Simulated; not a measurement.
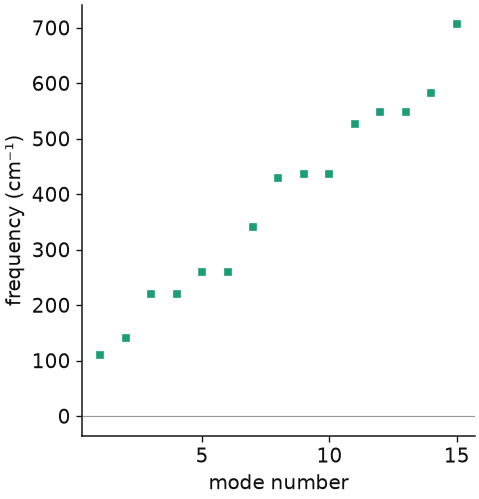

The picture above shows the zone-centre optical phonon frequencies (the three acoustic modes are left out) for SnO₂, space group P4_2/mnm (No. 136).

Starting cell:
```cif
data_structure
_symmetry_space_group_name_H-M 'P 1'
_symmetry_Int_Tables_number 1
_cell_length_a 4.8274
_cell_length_b 4.8274
_cell_length_c 3.2382
_cell_angle_alpha 90.000
_cell_angle_beta 90.000
_cell_angle_gamma 90.000
_cell_volume 75.46
loop_
_atom_site_label
_atom_site_type_symbol
_atom_site_fract_x
_atom_site_fract_y
_atom_site_fract_z
_atom_site_occupancy
Sn1 Sn 0.00000 0.00000 0.00000 1
Sn2 Sn 0.50000 0.50000 0.50000 1
O1 O 0.30657 0.30657 0.00000 1
O2 O 0.19343 0.80657 0.50000 1
O3 O 0.69343 0.69343 0.00000 1
O4 O 0.80657 0.19343 0.50000 1
```

Computed with an electronic-structure code: harmonic phonon frequencies at the zone centre with atoms at rest in the given cell, without the long-range term of polar modes, the three translations left out, imaginary frequencies are negative; plane waves with PAW datasets, Γ-centred k mesh. Level: PBE, no spin polarisation.

wave cutoff 420 eV; k mesh 6×6×8; occupations fixed; pressure 0 GPa; phonon method linear response.

**Is the structure dynamically stable by these modes?**

No frequency is imaginary, so the structure is stable to these displacements (zone-boundary modes weren't tested here).

**What is the highest frequency?**

The highest mode lies at 706.1 cm⁻¹ (without the field of polar modes).

Keep in mind: a crossing between the sampled k points may be missed; response not fully shown to be converged on the k mesh.

The computed values:

```csv
frequency (cm⁻¹)
110.1
141.0
219.9
219.9
260.3
260.3
340.4
429.6
437.1
437.1
526.2
547.7
547.7
583.3
706.1
```

Run time: a run of the PBE phonon calculation behind this took 12 min of wall time on 2 threads of Arm Neoverse V2, with a peak memory of 1.7 GiB. Launch command: `dft run input.yaml --threads 2 --pin off --max-ram 6144MiB --backend cpu --events-out ev --progress --plain --runs-dir out`. The host was shared, so the time is rough. The program was a development build.
